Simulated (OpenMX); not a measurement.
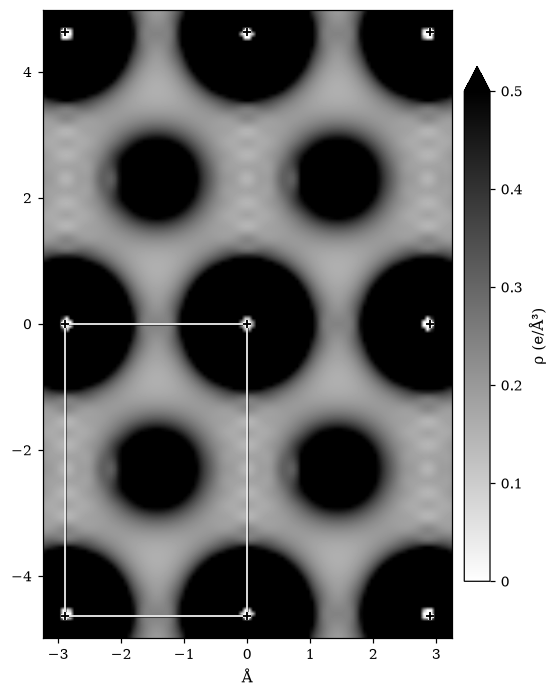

The valence electron density on a plane through atoms (crosses mark nuclei in the plane).

All numbers below come from Kohn-Sham DFT of a periodic cell, PBE, OpenMX 2013 PBE set in OpenMX 3.8.5.

Candidates:
A. WSe4 (slab), a = 3.32 Å, b = 3.32 Å, c = 44.99 Å, α = 90.00°, β = 90.00°, γ = 120.00°. Not relaxed (largest force 0.5 eV/Å).
B. Al2Au, a = 5.92 Å, b = 5.92 Å, c = 5.92 Å, α = 90.00°, β = 90.00°, γ = 90.00°. Space group Fm-3m; computed pressure about 9 GPa in this cell.
C. Pd, a = 2.90 Å, b = 2.90 Å, c = 4.63 Å, α = 90.00°, β = 90.00°, γ = 120.00°. Space group P6₃/mmc; a cell that goes back to a database of computed crystals (as listed there, or changed since), not necessarily the ambient phase; computed pressure about −9 GPa in this cell.

> Which candidate gave the map?

Candidate C: Pd on the (010) plane of the conventional cell, which holds Pd. Pd–Pd (2.90 Å): ρ at the midpoint is about 0.24 e/Å³.

Cost: 3 timed runs behind this (PBE single point; inputs of 2 to 5 atoms) needed 89 s to 5.3 min of wall time each, on one thread of various AMD EPYC, Arm Neoverse and Intel Xeon processors. Launch command of the longest: `openmx WSe4.dat -nt 1 > WSe4.std`. The hosts were shared with other jobs, which can slow a run.
